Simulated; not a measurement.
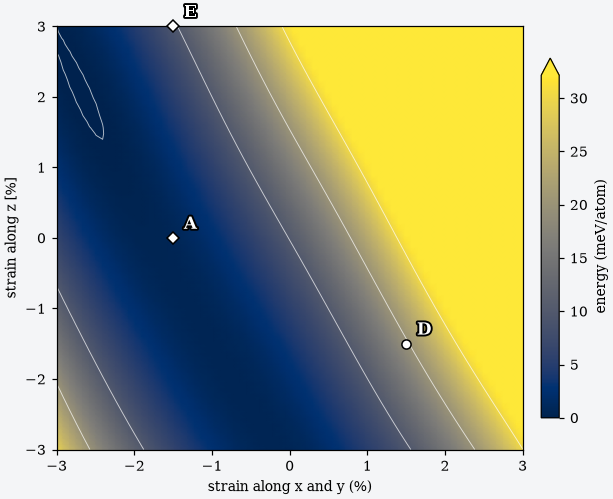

Au (Im-3m, No. 229; 1 atom in the cell). The cell is strained homogeneously, by one strain along x and y and another along z, with fractional coordinates fixed (x, y and z along the cube axes). Coordinates scanned: (1) strain along x and y; (2) strain along z. Grid: 5 × 5 points. Points are written as (first, second). All energies are given in meV/atom relative to the lowest grid point. The reference cell is the one listed in the database, not relaxed at this level. Theory: DFT r2SCAN, scalar-relativistic, plane waves, PAW. Settings: cutoff 500 eV, k-mesh 20×20×20, gaussian smearing 0.15 eV, no spin polarisation.

The picture shows a smooth colour map with a few white contour lines, one colour for all values above the top of the scale, lettered points. Between grid points the surface is interpolated.

Is D the lowest point of the computed grid?

No. D lies 19 meV/atom above the lowest grid point, which is at (−3.0 %, 3.0 %).

Rank the lettered points by energy, lowest first.

A (0.7 meV/atom), E (9 meV/atom), D (19 meV/atom).
